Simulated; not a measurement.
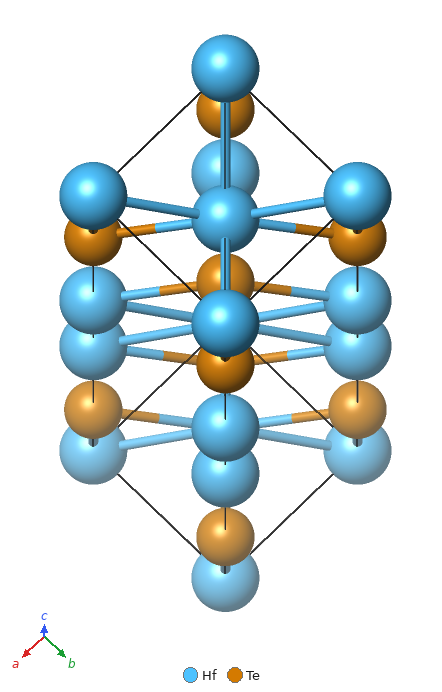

The figure gives a ball-and-stick picture of the atoms, viewed along [111]. One conventional unit cell is framed, with atoms on its boundary repeated.

Size of the cell: a = 3.71 Å, b = 3.71 Å, c = 18.99 Å, α = 90.00°, β = 90.00°, γ = 90.00°.

The composition is Hf3Te2.

### Identify the Bravais lattice.

Body-centred tetragonal.

### How many neighbours does Te have, and of what kind?

Each Te has five Hf at about 2.9 to 3.0 Å.

### What extended units do the bonds make?

The contacts within bonding distance build Hf3Te2 layers parallel to (001).

The model was built from a structure listed in the Materials Project. Earlier steps of the study may have refined or changed the cell and positions. The program was used for an electronic-structure calculation on it.

The r2SCAN single point behind this (5 atoms in its input) took 6 min on one thread of Intel Xeon 6975P-C (Granite Rapids), with a peak memory of 2 GiB. The host was shared, so the time is rough. The program was a development build.
